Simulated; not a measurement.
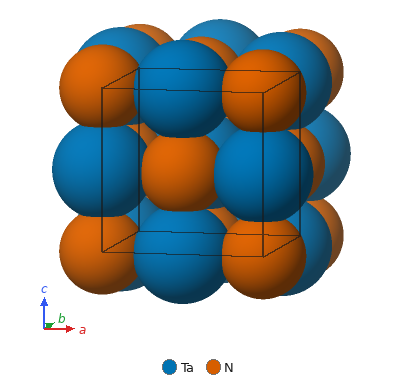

A space-filling rendering, viewed slightly off an axis. Atoms at the boundary of the conventional unit cell (the box) are drawn once for each face, edge or corner they touch.

TaN, rock salt (NaCl type), space group Fm-3m (No. 225), a = 4.417 Å, b = 4.417 Å, c = 4.417 Å, α = 90.00°, β = 90.00°, γ = 90.00°. The cell started as a structure as deposited in the Crystallography Open Database. Earlier steps of the study may have refined or changed the cell and positions. It was the input of a calculation with the program.

This one geometry was computed with an electronic-structure code (DFT, plane waves, PAW) at four levels of theory: PBE, LDA, r2SCAN and PBE with spin-orbit coupling.

> Which level gives the highest pressure at this volume, and what does that say about its equilibrium volume?

Highest: PBE (0.0 GPa) and PBE with spin-orbit coupling (-0.1 GPa), which points to the largest equilibrium volume. Lowest, with the smallest volume: LDA (-15.9 GPa). Levels within 0.5 GPa of each other can't be told apart.

> How does the band gap change with the level of theory?

All levels give a metal.

> Collect the results in a table.

| level | cutoff (eV) | k-mesh of the run's cell | gap (eV) | pressure (GPa) |
| --- | --- | --- | --- | --- |
| PBE | 420 | 16×16×16 | metal | 0.0 |
| LDA | 420 | 16×16×16 | metal | -15.9 |
| r2SCAN | 500 | 16×16×16 | metal | -4.8 |
| PBE with spin-orbit coupling | 420 | 16×16×16 | metal | -0.1 |

Gaps are taken on the k-mesh, the band path or extra points of each run.

Wall times with 2 atoms in the input: LDA single point, 23 s; PBE single point, 24 s; r2SCAN single point, 32 s; PBE single point with spin-orbit coupling, 32 s. They ran on one thread of Arm Neoverse V1 or Intel Xeon Platinum 8375C (Ice Lake). Launch command: `dft run input.yaml --threads 1 --pin off --max-ram 2560MiB --backend cpu --events-out ev --progress --plain --runs-dir out`. Each time covers all that its run computed. The hosts were shared, so the times are rough. The program was a development build.
